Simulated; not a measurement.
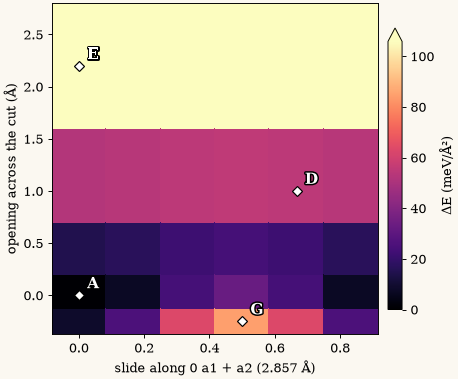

TiCd (P4/nmm, No. 129; 8 atoms in the cell). Rigid slide and opening across a plane, one cut a cell; the plane is (0 0 1) of the conventional cell, and the faces at the cut hold Cd and Cd. First axis: slide along 0 a1 + a2 (2.857 Å). Second axis: opening across the cut. Nothing is relaxed (rigid halves). The grid has 6 × 5 points; 20 points were computed and 10 follow by symmetry. Points are written as (first, second). All energies are given in meV/Å² relative to the lowest grid point. Computed with DFT PBEsol, scalar-relativistic, plane waves, PAW. Settings: cutoff 520 eV, k-mesh 13×13×3 in the order of the run's cell vectors, gaussian smearing 0.15 eV, no spin polarisation.

Drawn: one coloured cell a grid point, one colour for all values above the top of the scale, lettered points.

Q: Is E the lowest point of the computed grid?

A: No. E lies 106 meV/Å² above the lowest grid point, which is at (0.000, 0.00 Å).

Q: Rank the lettered points by energy, lowest first.

A: A (0 meV/Å²), D (54 meV/Å²), G (85 meV/Å²), E (106 meV/Å²).

Timing: the run behind this (8 atoms in its input) took 14 min on 4 threads of Arm Neoverse N1. Launch command: `dft run input.yaml --threads 4 --pin off --max-ram 8192MiB --backend cpu --events-out ev --progress --plain --runs-dir out`. The host was shared, so the time is rough. The program was a development build.
